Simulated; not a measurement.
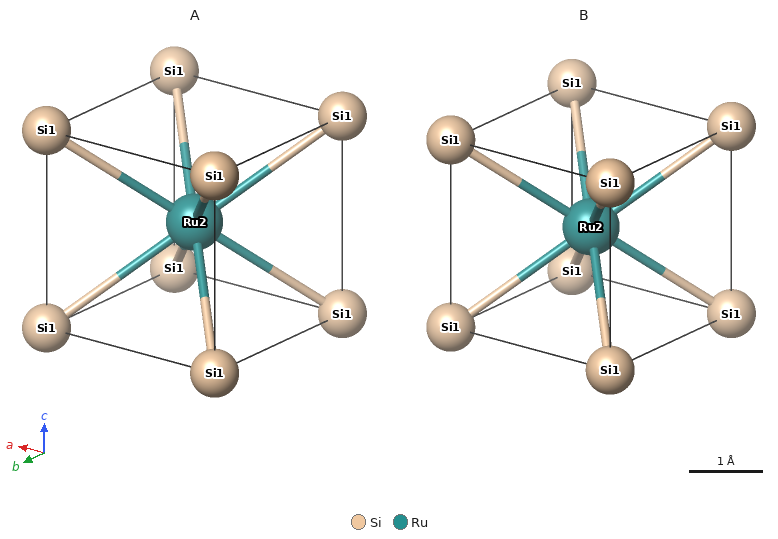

Two geometries of solid SiRu (a generated structure, set up in Pm-3m) (coarse preliminary run), drawn at one scale. One is the start of a relaxation, the other its converged end. The picture is a ball-and-stick view of the cell of the calculation, seen from a free direction.

Computed with DFT PBEsol, scalar-relativistic, plane waves, PAW. Set-up: plane-wave cutoff 420 eV; k-point mesh 8 × 8 × 8; occupations gaussian; smearing width 0.1 eV; no spin polarisation; cell and atoms relaxed; force threshold 0.05 eV/Å; at most 60 steps.

Question: Which geometry has the lower energy?

Answer: Structure A is the relaxed one. Case: Hf → Si on all its sites, cell and atoms relaxed. The atoms keep their places relative to the cell (all moves are under 0.005 Å). The volume changes by +17.2 %, with a = b = c 2.758 → 2.907 Å (+5.4 %). Near-neighbour distances that change, for instance: Ru2–Ru2 2.758 → 2.907 Å, Si1–Ru2 2.388 → 2.518 Å. The space group stays Pm-3m (No. 221). Over 3 accepted moves (4 points after the start) the energy falls by 313 meV per atom. All forces vanish by symmetry, so only the cell relaxes. The pressure goes from 64.03 to 0.25 GPa. The SCF was repeated once at an unchanged geometry on a basis and grid sized afresh for the cell, which shifted the energy by 1.4 meV per atom at most.

The PBEsol cell relaxation behind this (2 atoms in its input) took 4.8 s on one thread of Arm Neoverse V1, with a peak memory of 0.28 GiB. Launch command: `dft run input.yaml --threads 1 --pin off --max-ram 2560MiB --backend cpu --events-out ev --progress --plain --runs-dir out`. The host was shared, so the time is rough. The program was a development build.
